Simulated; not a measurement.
**LaSe: how the settings move a relaxation**

How sensitive is a relaxation of LaSe to its settings? A reference run comes first, then one run with altered input.

Program: an electronic-structure code. Level of theory: reference: DFT, PBEsol, PAW with the program's default frozen-core files, scalar-relativistic; relaxation of cell and atoms. These are calculated values, not measurements.

## Step 1: The structure to begin with

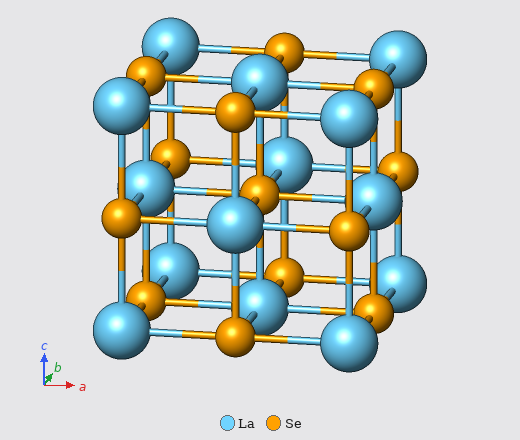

The starting structure, seen slightly off an axis (lanthanum blue, selenium orange). Atoms on the faces are drawn again on the opposite ones. The cell drawn here is the conventional one.

As a file:

```
La Se
1.0
     0.00000    3.03000    3.03000
     3.03000    0.00000    3.03000
     3.03000    3.03000    0.00000
La Se
1 1
Direct
  0.00000 0.00000 0.00000
  0.50000 0.50000 0.50000
```

## Step 2: Baseline

Input file input.yaml:

```yaml
crystal:
  lattice:
    - [0.0, 3.03, 3.03]
    - [3.03, 0.0, 3.03]
    - [3.03, 3.03, 0.0]
  atoms:
    - { symbol: La, position: [0.0, 0.0, 0.0] }
    - { symbol: Se, position: [0.5, 0.5, 0.5] }
kpoints:
  mp_grid: { grid: [10, 10, 10] }
scf:
  occupations: { method: fermi_dirac, width: 0.1 }
hamiltonian:
  xc: pbesol
  pseudopotentials: { kind: paw }
relax:
  f_tol: 0.002
  max_steps: 80
  cell: {}
output:
  forces: true
  stress: true
```

Command:

```
$ dft run input.yaml --threads 1 --pin off --max-ram 3072MiB --backend cpu --events-out ev --progress --plain --runs-dir out
```

From the output:

```text
[...]
Basis set: ecut = 420 eV, 1067 PW (Γ), exchange–correlation on 60×60×60 points (8 copies of the dense FFT grid, shifted against one another)
[...]
k-points: 47 of 1000
[...]
SCF iter   1: F=—  HF=-11589.554167 eV  |F-HF|=—  |Δ(HF+E_count)|=         —  Δρ=2.22e-3  dr2=3.98e-3  ethr=1.77e-3  ⟨swp⟩=4.0  Hψ=3357  notcnv=0
preconditioner: auto → Kerker (q_TF=auto, 2.419 Å⁻¹)  [metal: Δε(μ)=0.036 eV  Ē_g=11.568 eV  σ=0.100 eV  W_gap=0.09  n_scr=14 (ndim 8)  ℏωp=19.3 eV  f_vac=0.000  D(μ)=1.28/eV (n_scr^D=8)]
SCF iter   2: F=—  HF=-11589.552454 eV  |F-HF|=—  |Δ(HF+E_count)|=   1.71e-3  Δρ=1.26e-3  dr2=1.19e-3  ethr=1.48e-5  ⟨swp⟩=2.8  Hψ=1903  notcnv=0
[...]
relax step   1: F+E_penalty+E_count = -11589.55223070 eV  Δ(F+E_penalty+E_count) = +0.000e0 eV  max|allowed force component| = 3.208e-29 eV/Å  Δτ_max = 0.0000 Å  P = -1.400 GPa  Ω = 55.636 Å³  (6 SCF iters, dr2 threshold 1.00e-7 eV, accepted)
[...]
Basis set: ecut = 420 eV, 1037 PW (Γ), exchange–correlation on 60×60×60 points (8 copies of the dense FFT grid, shifted against one another)
[...]
relax step   2: F+E_penalty+E_count = -11589.55144930 eV  Δ(F+E_penalty+E_count) = +7.814e-4 eV  max|allowed force component| = 1.196e-29 eV/Å  Δτ_max = 0.0000 Å  P = +1.643 GPa  Ω = 53.482 Å³  energy of the carried Pulay correction = +1.070e-4 eV  (6 SCF iter
[...]
relax step   3: F+E_penalty+E_count = -11589.55694280 eV  Δ(F+E_penalty+E_count) = -4.712e-3 eV  max|allowed force component| = 5.062e-30 eV/Å  Δτ_max = 0.0000 Å  P = -0.053 GPa  Ω = 54.624 Å³  energy of the carried Pulay correction = +4.978e-5 eV  (8 SCF iter
[...]
relax step   4: F+E_penalty+E_count = -11589.55695097 eV  Δ(F+E_penalty+E_count) = -8.170e-6 eV  max|allowed force component| = 3.254e-30 eV/Å  Δτ_max = 0.0000 Å  P = +0.002 GPa  Ω = 54.585 Å³  energy of the carried Pulay correction = +5.172e-5 eV  (4 SCF iter
[...]
SCF iter   4: F=—  HF=-11589.556899 eV  |F-HF|=—  |Δ(HF+E_count)|=  1.64e-10  Δρ=3.11e-7  dr2=5.81e-11  ethr=3.07e-12  ⟨swp⟩=2.3  Hψ=1197  notcnv=0
SCF iter   5: F=-11589.556899 eV  HF=-11589.556899 eV  |F-HF|=1.82e-12  |Δ(HF+E_count)|=  1.82e-12  Δρ=7.98e-8  dr2=4.52e-12  ethr=1.00e-12  ⟨swp⟩=5.7  Hψ=3706  notcnv=0
[...]
relax step   5: F+E_penalty+E_count = -11589.55689948 eV  Δ(F+E_penalty+E_count) = +5.149e-5 eV  max|allowed force component| = 6.048e-30 eV/Å  Δτ_max = 0.0000 Å  P = +0.002 GPa  Ω = 54.585 Å³  stress off target by 1.95e-3 GPa  SCF on the basis re-selected at 
[...]
SCF converged after 5 iterations
Free energy (F): -11589.556899 eV
[...]
E sigma→0 (E₀):  -11589.536489 eV
[...]
Fermi energy:    12.284412 eV
[...]
  P = ⅓ Tr σ = 0.0020 GPa (0.020 kbar)
--- Relaxed structure (4 steps of the walk, 3 accepted, 1 SCFs on fresh bases) ---
[...]
```

Wall time 12 s (1 thread of Arm Neoverse V2, shared host); peak memory 0.37 GiB.

## Step 3: Changed: occupations.method methfessel_paxton, occupations.width 0.01

input.yaml: that of step 2 with these lines changed.

```diff
@@ -11,3 +11,3 @@
 scf:
-  occupations: { method: fermi_dirac, width: 0.1 }
+  occupations: { method: methfessel_paxton, width: 0.01 }
 hamiltonian:
```

Command:

```
$ dft run input.yaml --threads 1 --pin off --max-ram 3072MiB --backend cpu --events-out ev --progress --plain --runs-dir out
```

What it wrote:

```text
Engine: dft
Pseudopotentials: kind: paw
Pseudopotential: La, paw, valence charge 11, recommended cutoff 420 eV (normal), La.paw
Pseudopotential: Se, paw, valence charge 16, recommended cutoff 420 eV (normal), Se.paw
Functional definition: PBEsol
  exchange = pbesol_x
  correlation = pbesol_c
Crystal: 2 atoms, lattice volume = 55.636 Å³
Basis set: ecut = 420 eV, 1067 PW (Γ), exchange–correlation on 60×60×60 points (8 copies of the dense FFT grid, shifted against one another)
Bands: 18, of which v1, the nominal top of the filled ones, is band 14 counted from 1 (13 counted from 0)
Symmetry: 48 space group operations
Space group: Fm-3m (ITA 225), of the structure as read, at distance tolerance 3.8e-5 Å
k-points: 47 of 1000
Non-local potential: La, projectors of the file, l = 0: 3, l = 1: 2, l = 2: 2, l = 3: 3
Non-local potential: Se, projectors of the file, l = 0: 2, l = 1: 2, l = 2: 3, l = 3: 1
PAW form: soft (Blöchl's): semilocal exchange-correlation on the pseudo side does not see the compensation charge
PAW frozen core: La, regenerated for the run's functional, and the local potential with it (the file was generated under x = pbe(κ = 0.804, μ = 0.2195149727645171), c = pbe(β = 0.06672455060314922))
PAW frozen core: Se, regenerated for the run's functional, and the local potential with it (the file was generated under x = pbe(κ = 0.804, μ = 0.2195149727645171), c = pbe(β = 0.06672455060314922))
PAW one-centre angular grid: La, 590 points (default); XC on 64 Gauss nodes
PAW one-centre angular grid: Se, 590 points (default); XC on 64 Gauss nodes
Initial density: superposition of atomic densities (neutral atoms: chi_scale 0, normalization atom), corrected by the library's trained network
Initial wavefunctions: pseudopotential atomic-orbital guess
Functional: x = pbesol(κ = 0.804, μ = 0.12345679012345678), c = pbesol(β = 0.046)
SCF iter   1: F=—  HF=-11589.533504 eV  |F-HF|=—  |Δ(HF+E_count)|=         —  Δρ=2.26e-3  dr2=4.10e-3  ethr=1.77e-3  ⟨swp⟩=4.3  Hψ=3420  notcnv=0
preconditioner: auto → none  [insulator: Δε(μ)=0.036 eV  Ē_g=11.568 eV  σ=0.010 eV  W_gap=0.58  n_scr=14 (ndim 8)  ℏωp=19.3 eV  f_vac=0.000  D(μ)=2.00/eV (n_scr^D=14)  ε∞_Penn≈3.8]
SCF iter   2: F=—  HF=-11589.531460 eV  |F-HF|=—  |Δ(HF+E_count)|=   2.04e-3  S|Δr|=    0.00e0  Δρ=8.60e-4  dr2=2.22e-4  ethr=1.52e-5  ⟨swp⟩=3.0  Hψ=2029  notcnv=0  defer=23
SCF iter   3: F=—  HF=-11589.531482 eV  |F-HF|=—  |Δ(HF+E_count)|=   2.19e-5  S|Δr|=    0.00e0  Δρ=4.33e-4  dr2=6.47e-5  ethr=8.22e-7  ⟨swp⟩=2.9  Hψ=1633  notcnv=0  defer=23
SCF iter   4: F=—  HF=-11589.531486 eV  |F-HF|=—  |Δ(HF+E_count)|=   4.44e-6  S|Δr|=    0.00e0  Δρ=1.66e-4  dr2=1.09e-5  ethr=2.40e-7  ⟨swp⟩=2.0  Hψ=1219  notcnv=0  defer=23
SCF iter   5: F=-11589.531487 eV  HF=-11589.531487 eV  |F-HF|=1.63e-8  |Δ(HF+E_count)|=   2.23e-7  S|Δr|=    0.00e0  Δρ=1.17e-5  dr2=3.14e-8  ethr=3.70e-10  ⟨swp⟩=4.7  Hψ=3683  notcnv=0
SCF 1 converged in 5 iterations: F = -11589.531487 eV  dr2 = 3.14e-8
relax step   1: F+E_penalty+E_count = -11589.53148668 eV  Δ(F+E_penalty+E_count) = +0.000e0 eV  max|allowed force component| = 6.469e-29 eV/Å  Δτ_max = 0.0000 Å  P = -1.481 GPa  Ω = 55.636 Å³  (5 SCF iters, dr2 threshold 1.00e-7 eV, accepted)
Crystal: 2 atoms, lattice volume = 53.359 Å³
Basis set: ecut = 420 eV, 1037 PW (Γ), exchange–correlation on 60×60×60 points (8 copies of the dense FFT grid, shifted against one another)
Initial density: handed on by an earlier stage of this run
Initial wavefunctions: those handed on with the density
iter 1 solved again at ethr=1.15e-5 eV; its pass at ethr=3.10e-3 eV (dr2=3.11e-3 eV) is discarded
SCF iter   1: F=—  HF=-11589.531625 eV  |F-HF|=—  |Δ(HF+E_count)|=         —  Δρ=1.77e-3  dr2=3.14e-3  ethr=1.15e-5  ⟨swp⟩=1.9  Hψ=6217  notcnv=0
preconditioner: auto → none  [insulator: Δε(μ)=0.030 eV  Ē_g=11.633 eV  σ=0.010 eV  W_gap=0.58  n_scr=14 (ndim 8)  ℏωp=19.7 eV  f_vac=0.000  D(μ)=1.99/eV (n_scr^D=14)  ε∞_Penn≈3.9]
SCF iter   2: F=—  HF=-11589.530678 eV  |F-HF|=—  |Δ(HF+E_count)|=   9.47e-4  S|Δr|=    0.00e0  Δρ=9.61e-4  dr2=5.59e-4  ethr=1.15e-5  ⟨swp⟩=3.1  Hψ=1470  notcnv=0
SCF iter   3: F=—  HF=-11589.530495 eV  |F-HF|=—  |Δ(HF+E_count)|=   1.83e-4  S|Δr|=    0.00e0  Δρ=3.53e-4  dr2=5.17e-5  ethr=2.07e-6  ⟨swp⟩=3.6  Hψ=1716  notcnv=0
SCF iter   4: F=—  HF=-11589.530472 eV  |F-HF|=—  |Δ(HF+E_count)|=   2.32e-5  S|Δr|=    0.00e0  Δρ=7.28e-5  dr2=1.88e-6  ethr=1.92e-7  ⟨swp⟩=2.3  Hψ=1166  notcnv=0
SCF iter   5: F=-11589.530472 eV  HF=-11589.530472 eV  |F-HF|=7.54e-9  |Δ(HF+E_count)|=   3.59e-7  S|Δr|=    0.00e0  Δρ=6.03e-6  dr2=7.84e-9  ethr=7.41e-10  ⟨swp⟩=4.9  Hψ=3136  notcnv=0
SCF 2 converged in 5 iterations: F = -11589.530472 eV  dr2 = 7.84e-9
relax step   2: F+E_penalty+E_count = -11589.53047191 eV  Δ(F+E_penalty+E_count) = +1.015e-3 eV  max|allowed force component| = 4.930e-30 eV/Å  Δτ_max = 0.0000 Å  P = +1.765 GPa  Ω = 53.359 Å³  energy of the carried Pulay correction = +1.133e-4 eV  (5 SCF iters, dr2 threshold 2.00e-7 eV, rejected (line search))
Crystal: 2 atoms, lattice volume = 54.574 Å³
iter 1 solved again at ethr=3.51e-6 eV; its pass at ethr=3.10e-3 eV (dr2=9.48e-4 eV) is discarded
SCF iter   1: F=—  HF=-11589.537083 eV  |F-HF|=—  |Δ(HF+E_count)|=         —  Δρ=9.60e-4  dr2=9.50e-4  ethr=3.51e-6  ⟨swp⟩=1.9  Hψ=6226  notcnv=0
preconditioner: auto → none  [insulator: Δε(μ)=0.036 eV  Ē_g=11.615 eV  σ=0.010 eV  W_gap=0.58  n_scr=14 (ndim 8)  ℏωp=19.5 eV  f_vac=0.000  D(μ)=2.00/eV (n_scr^D=14)  ε∞_Penn≈3.8]
SCF iter   2: F=—  HF=-11589.536800 eV  |F-HF|=—  |Δ(HF+E_count)|=   2.83e-4  S|Δr|=    0.00e0  Δρ=5.30e-4  dr2=1.78e-4  ethr=3.51e-6  ⟨swp⟩=2.9  Hψ=1369  notcnv=0
SCF iter   3: F=—  HF=-11589.536743 eV  |F-HF|=—  |Δ(HF+E_count)|=   5.67e-5  S|Δr|=    0.00e0  Δρ=1.90e-4  dr2=1.59e-5  ethr=6.59e-7  ⟨swp⟩=2.8  Hψ=1617  notcnv=0
SCF iter   4: F=—  HF=-11589.536731 eV  |F-HF|=—  |Δ(HF+E_count)|=   1.23e-5  S|Δr|=    0.00e0  Δρ=4.28e-5  dr2=6.71e-7  ethr=5.89e-8  ⟨swp⟩=2.1  Hψ=1086  notcnv=0
SCF iter   5: F=—  HF=-11589.536732 eV  |F-HF|=—  |Δ(HF+E_count)|=   1.29e-6  S|Δr|=    0.00e0  Δρ=3.69e-6  dr2=4.14e-9  ethr=2.49e-9  ⟨swp⟩=2.5  Hψ=1428  notcnv=0
SCF iter   6: F=—  HF=-11589.536732 eV  |F-HF|=—  |Δ(HF+E_count)|=   1.71e-9  S|Δr|=    0.00e0  Δρ=1.15e-6  dr2=2.57e-10  ethr=1.53e-11  ⟨swp⟩=2.0  Hψ=1481  notcnv=0
SCF iter   7: F=-11589.536732 eV  HF=-11589.536732 eV  |F-HF|=3.64e-12  |Δ(HF+E_count)|=  2.26e-10  S|Δr|=    0.00e0  Δρ=8.76e-8  dr2=2.75e-12  ethr=1.00e-12  ⟨swp⟩=6.1  Hψ=3977  notcnv=0
SCF 3 converged in 7 iterations: F = -11589.536732 eV  dr2 = 2.75e-12
relax step   3: F+E_penalty+E_count = -11589.53673198 eV  Δ(F+E_penalty+E_count) = -5.245e-3 eV  max|allowed force component| = 6.968e-30 eV/Å  Δτ_max = 0.0000 Å  P = -0.060 GPa  Ω = 54.574 Å³  energy of the carried Pulay correction = +5.228e-5 eV  (7 SCF iters, accepted)
Crystal: 2 atoms, lattice volume = 54.530 Å³
iter 1 solved again at ethr=4.32e-9 eV; its pass at ethr=3.10e-3 eV (dr2=1.17e-6 eV) is discarded
SCF iter   1: F=—  HF=-11589.536746 eV  |F-HF|=—  |Δ(HF+E_count)|=         —  Δρ=3.43e-5  dr2=1.21e-6  ethr=4.32e-9  ⟨swp⟩=2.0  Hψ=5927  notcnv=0
preconditioner: auto → none  [insulator: Δε(μ)=0.035 eV  Ē_g=11.605 eV  σ=0.010 eV  W_gap=0.58  n_scr=14 (ndim 8)  ℏωp=19.5 eV  f_vac=0.000  D(μ)=2.00/eV (n_scr^D=14)  ε∞_Penn≈3.8]
SCF iter   2: F=—  HF=-11589.536742 eV  |F-HF|=—  |Δ(HF+E_count)|=   4.36e-6  S|Δr|=    0.00e0  Δρ=1.88e-5  dr2=2.24e-7  ethr=4.32e-9  ⟨swp⟩=2.0  Hψ=1058  notcnv=0
SCF iter   3: F=—  HF=-11589.536742 eV  |F-HF|=—  |Δ(HF+E_count)|=   7.09e-8  S|Δr|=    0.00e0  Δρ=6.77e-6  dr2=1.97e-8  ethr=8.30e-10  ⟨swp⟩=2.7  Hψ=1341  notcnv=0
SCF iter   4: F=-11589.536742 eV  HF=-11589.536742 eV  |F-HF|=1.55e-10  |Δ(HF+E_count)|=   6.98e-9  S|Δr|=    0.00e0  Δρ=1.38e-6  dr2=6.84e-10  ethr=3.29e-11  ⟨swp⟩=4.3  Hψ=2941  notcnv=0
SCF 4 converged in 4 iterations: F = -11589.536742 eV  dr2 = 6.84e-10
relax step   4: F+E_penalty+E_count = -11589.53674200 eV  Δ(F+E_penalty+E_count) = -1.002e-5 eV  max|allowed force component| = 2.919e-29 eV/Å  Δτ_max = 0.0000 Å  P = +0.002 GPa  Ω = 54.530 Å³  energy of the carried Pulay correction = +5.445e-5 eV  (4 SCF iters, dr2 threshold 8.89e-9 eV, accepted)
Initial wavefunctions: pseudopotential atomic-orbital guess (no wavefunctions were taken with the density)
iter 1 solved again at ethr=4.18e-8 eV; its pass at ethr=3.10e-3 eV (dr2=1.13e-5 eV) is discarded
SCF iter   1: F=—  HF=-11589.536692 eV  |F-HF|=—  |Δ(HF+E_count)|=         —  Δρ=7.96e-6  dr2=5.74e-9  ethr=4.18e-8  ⟨swp⟩=3.1  Hψ=6171  notcnv=0
SCF iter   2: F=—  HF=-11589.536688 eV  |F-HF|=—  |Δ(HF+E_count)|=   4.37e-6  S|Δr|=    0.00e0  Δρ=4.35e-6  dr2=2.83e-9  ethr=2.13e-11  ⟨swp⟩=2.9  Hψ=1679  notcnv=0
SCF iter   3: F=—  HF=-11589.536688 eV  |F-HF|=—  |Δ(HF+E_count)|=   2.96e-9  S|Δr|=    0.00e0  Δρ=1.57e-6  dr2=9.49e-10  ethr=1.05e-11  ⟨swp⟩=2.0  Hψ=1058  notcnv=0
SCF iter   4: F=—  HF=-11589.536688 eV  |F-HF|=—  |Δ(HF+E_count)|=  1.09e-11  S|Δr|=    0.00e0  Δρ=5.80e-7  dr2=7.26e-11  ethr=3.51e-12  ⟨swp⟩=3.0  Hψ=1481  notcnv=0
SCF iter   5: F=-11589.536688 eV  HF=-11589.536688 eV  |F-HF|=3.64e-12  |Δ(HF+E_count)|=  4.73e-11  S|Δr|=    0.00e0  Δρ=7.64e-8  dr2=7.32e-13  ethr=1.00e-12  ⟨swp⟩=5.9  Hψ=3664  notcnv=0
SCF 5 converged in 5 iterations: F = -11589.536688 eV  dr2 = 7.32e-13
relax step   5: F+E_penalty+E_count = -11589.53668761 eV  Δ(F+E_penalty+E_count) = +5.439e-5 eV  max|allowed force component| = 2.104e-29 eV/Å  Δτ_max = 0.0000 Å  P = +0.002 GPa  Ω = 54.530 Å³  stress off target by 2.30e-3 GPa  SCF on the basis re-selected at this cell (its energy is not comparable with the rows above)  (5 SCF iters)
basis re-selected at this cell: Δ(F+E_penalty+E_count) = +5.439e-5 eV, ΔP = +0.000 GPa vs the last step (what re-selecting the basis moved, of the pressure what is left beyond the Pulay correction that the steps carried, after the strain that the cell walked since its last selection, with what the two solves' SCF thresholds leave and, on support functions, any second-order correction that the steps lacked; it is no measure of the basis error at this ecutwfc). This SCF's stress stands 2.30e-3 GPa from its target on what of the cell is left free (relax.cell.stress_tol is 5.00e-2 GPa) and its largest allowed force component is 2.10e-29 eV/Å (relax.f_tol is 2.00e-3 eV/Å): within both
SCF converged after 5 iterations
Stability not checked: this state was not tested for a lower state beside it, because cold or Methfessel-Paxton smearing, or corrected tetrahedra, fill the levels in a way that the test cannot read (fill_not_monotonic; see scf.lower_state_search)
Free energy (F): -11589.536688 eV
Harris-Foulkes:  -11589.536688 eV  (|F-HF|=3.64e-12)
Internal energy: -11589.536655 eV  (E = F + TS)
E sigma→0 (E₀):  -11589.536679 eV
Entropy (-TS):   -0.000033 eV (-0.016 meV/atom)
Fermi energy:    12.305171 eV
--- Per-component energies (eV) ---
  E_band       = -373.092863
  E_kinetic    = 313.143610
  E_local      = -2788.440482  (includes V_loc(G=0)·N_el)
  E_nonlocal   = -494.855050
  E_hartree    = 1346.062661
  E_xc         = -243.144440
  E_vxc        = -247.337195  (∫ρ·V_xc dr)
  E_paw        = -7197.283683  (= ΣΔE_a)
  E_vpaw       = 152.271526  (= ΣTr[D̂ρ^β])
  E_aug_tail   = -0.000607  (compensation charges beyond the density's cutoff)
  E_ewald      = -2526.196624
  E_core_change = 1.177960  (= ΣΔE_core)
  E_smearing   = -0.000033  (= −TS)
  E_closure    = 0.000000  (closes the sum)
  Σ components = -11589.536688   (vs F -11589.536688, Δ=0.00e0)
--- Forces (eV/Å), atoms counted from 1 ---
  atom   1  La    -0.00000000     0.00000000     0.00000000
  atom   2  Se     0.00000000    -0.00000000     0.00000000
  max |Σ_I F_I| component: 3.16e-29 eV/Å
--- Stress (GPa, compression-positive) ---
        0.002297      -0.000000      -0.000000
       -0.000000       0.002297      -0.000000
       -0.000000      -0.000000       0.002297
  P = ⅓ Tr σ = 0.0023 GPa (0.023 kbar)
--- Relaxed structure (4 steps of the walk, 3 accepted, 1 SCFs on fresh bases) ---
  F+E_penalty+E_count = -11589.53668761 eV   max|allowed force component| = 2.104e-29 eV/Å   (the final SCF, on the basis selected at the relaxed cell)
  cell:  # Å, volume = 54.5299 Å³
    - [-1.108243417154791e-33, 3.009780415061024, 3.009780415061024]
    - [3.009780415061024, -1.592303760279872e-33, 3.009780415061024]
    - [3.009780415061024, 3.009780415061024, 0.0]
  atoms:
    - { symbol: La, position: [6.541187331858637e-47, -7.685330570572692e-47, -6.64656894595072e-47] }
    - { symbol: Se, position: [0.49999999999999994, 0.49999999999999994, 0.49999999999999994] }
```

Run time: 12 s. Hardware: 1 thread of Arm Neoverse V2, shared host; peak memory 0.37 GiB.

Changing the smearing moves the energy by -0.1 meV/atom (σ→0 values), and the final volume goes from 54.58 to 54.53 Å³. Cost: 26 SCF cycles against 29.

## Step 4: All runs together

```csv
run,ending,energy change,pressure (GPa),gap (eV),force (eV/Å),cycles,time
reference,converged,0,0.0,0.00,0.00,29,12 s
"1: occupations.method methfessel_paxton, occupations.width 0.01",converged,-0.1 meV/atom (σ→0),0.0,0.00,0.00,26,12 s
```

**Reading.** Changing the smearing moves the energy by -0.1 meV/atom (σ→0 values), and the final volume goes from 54.58 to 54.53 Å³. Cost: 26 SCF cycles against 29.
